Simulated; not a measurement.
SiO2

```
Si O
1.0
     4.92503    0.00000    0.00000
     0.00000    8.73684    0.00000
     0.00000    0.00000    8.57512
Si O
8 16
Direct
  0.93242 0.17183 0.18348
  0.06758 0.82817 0.18348
  0.43242 0.32817 0.31652
  0.93242 0.17183 0.81652
  0.06758 0.82817 0.81652
  0.43242 0.32817 0.68348
  0.56758 0.67183 0.31652
  0.56758 0.67183 0.68348
  0.01266 0.81043 0.00000
  0.50000 0.50000 0.26218
  0.51266 0.68957 0.50000
  0.98734 0.18957 0.00000
  0.11991 0.29059 0.72190
  0.88009 0.70941 0.72190
  0.00000 0.00000 0.76218
  0.61991 0.20941 0.22190
  0.38009 0.79059 0.22190
  0.50000 0.50000 0.73782
  0.38009 0.79059 0.77810
  0.11991 0.29059 0.27810
  0.61991 0.20941 0.77810
  0.48734 0.31043 0.50000
  0.00000 0.00000 0.23782
  0.88009 0.70941 0.27810
```

Space group Pnnm; a cell that goes back to a database of computed crystals (as listed there, or changed since), not necessarily the ambient phase.

Computed with an electronic-structure code, DFT LDA, scalar-relativistic, plane waves, PAW.

The density is the valence pseudo-density of a PAW calculation; it isn't the true density close to the nuclei.

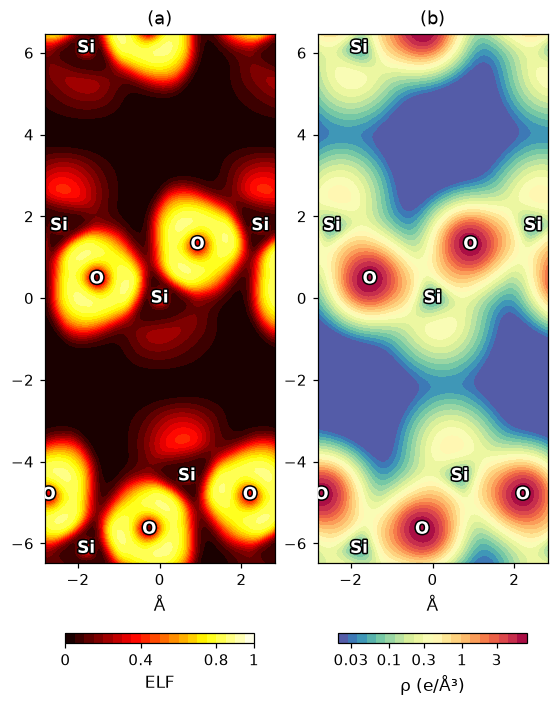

Figure 1. (a) electron localisation function; (b) valence pseudo-density on the (011̄) plane of the conventional cell.

Question: What does the map show?

Answer:
- The plane passes through Si and O nuclei.
- Si–O (1.61 Å): the density is about 1.3 e/Å³ at the midpoint; the ELF peaks at about 0.85 between the atoms; a short, strongly polar bond.
- The density dies away to nearly zero in the voids.
- The ELF also peaks beside O, away from the bonds: lone-pair regions.

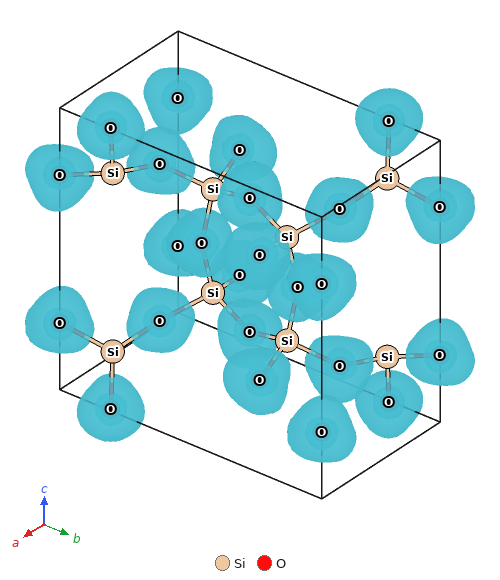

Figure 2. Isosurface of the ELF at 0.75 (cyan), seen at an oblique angle. Core shells and regions of very low density are left out. Sticks mark near contacts.

Question: Describe the localisation domains.

Answer: At this value the surface marks out 16 regions on O in which the atom's valence shell and bonds are merged, counted in one cell of 24 atoms. Any copies at cell faces, edges or corners count once.


Si–O (1.60 Å): the ELF peaks at about 0.85 between the atoms: a short, strongly polar bond.

Question: Does the calculation give a band gap?

Answer: It is gapped, with a Kohn–Sham gap of 5.6 eV on the k-point mesh, an upper bound to the gap of this method.

Timing: the LDA single point behind this (24 atoms in its input) needed 4.4 min of wall time on 4 threads of Intel Xeon at 2.5 GHz (Skylake/Cascade Lake), with a peak memory of 3.3 GiB. Launch command: `dft run input.yaml --threads 4 --pin off --max-ram 10240MiB --backend cpu --events-out ev --progress --plain --runs-dir out`. The host was shared, so the time is rough. The program was a development build.
